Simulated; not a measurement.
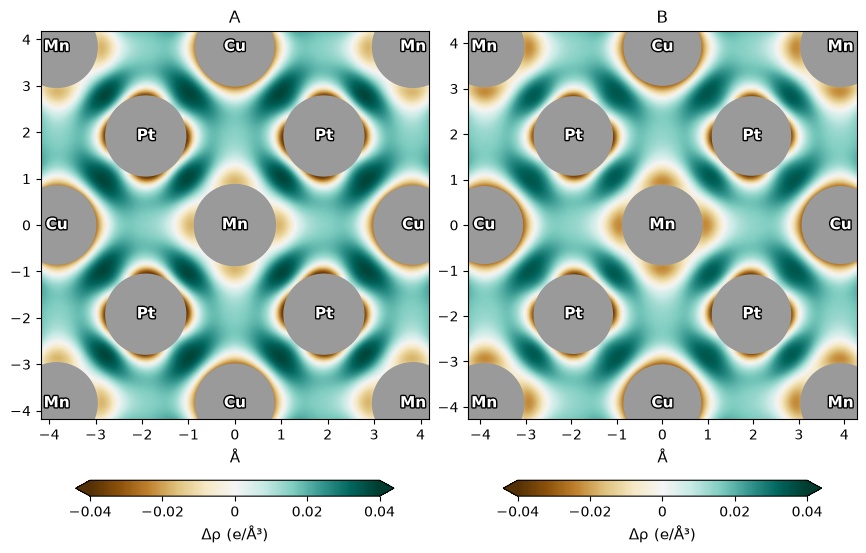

MnCuPt$_{6}$: deformation density on the (001) plane of the conventional cell at two volumes, with the same fractional coordinates and one colour scale. Grey discs cover the cores. Panel A has 94 % of the volume of panel B.

Space group Fm-3m; spin-polarised. The cell comes from a database of computed structures, not from a measurement.

Level of theory: DFT PBE, scalar-relativistic, plane waves, PAW.

### What changes between the database cell and the scaled one?

From B to A, Mn–Pt goes from 2.77 to 2.71 Å, and Δρ at its midpoint from +0.03 to +0.04 e/Å³.
From B to A, Cu–Pt goes from 2.77 to 2.71 Å, and Δρ at its midpoint from +0.03 to +0.04 e/Å³.
The pressure is −1 GPa in B and 14 GPa in A.
The rearranged charge is 0.27 e an atom in B and 0.28 e in A.
The net moment is 4.03 μB a cell in B and 3.87 μB in A.

Run times: 110 s (base cell) and 110 s (scaled cell), on 2 threads of Arm Neoverse N1, with other jobs on the host.
